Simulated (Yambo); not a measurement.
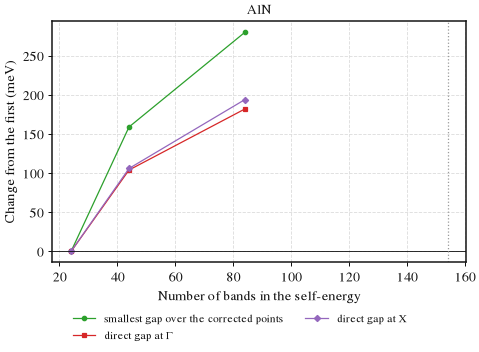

G0W0 gaps of zincblende AlN, space group F-43m (No. 216), 2 atoms in the primitive cell (cubic a = 4.368 Å) as the number of bands in the self-energy is raised, all else fixed. Method: PBEsol, PseudoDojo 0.4.1 SR PBEsol standard, no spin polarisation, no spin-orbit coupling, 6×6×6 k mesh, 1143 eV cutoff, fixed occupations (Yambo 5.3.0).

| number of bands in the self-energy | smallest gap over the corrected points (eV) | direct gap at Γ (eV) | direct gap at X (eV) |
| --- | --- | --- | --- |
| 24 | 4.321 | 5.456 | 6.456 |
| 44 | 4.480 | 5.560 | 6.562 |
| 84 | 4.601 | 5.638 | 6.650 |

Estimate the values at 154 (dotted line), and the limit.

Lines in 1/N (N being the number of bands in the self-energy) through the last three points give 4.643 eV for the smallest gap over the corrected points, 5.666 eV for the direct gap at Γ and 6.677 eV for the direct gap at X. The run gives 4.661, 5.673 and 6.693 eV. The same form through the last three runs, this one included, points to 4.73, 5.72 and 6.75 eV in the limit of this setting.

The usual form of AlN is wurtzite. The settings that aren't varied aren't converged either.

Timing: 4 timed runs behind this (inputs of 2 atoms) needed 27 s to 2.6 min of wall time each, on one thread of Arm Neoverse V2. The hosts were shared with other jobs. The ground-state runs before Yambo's aren't counted.
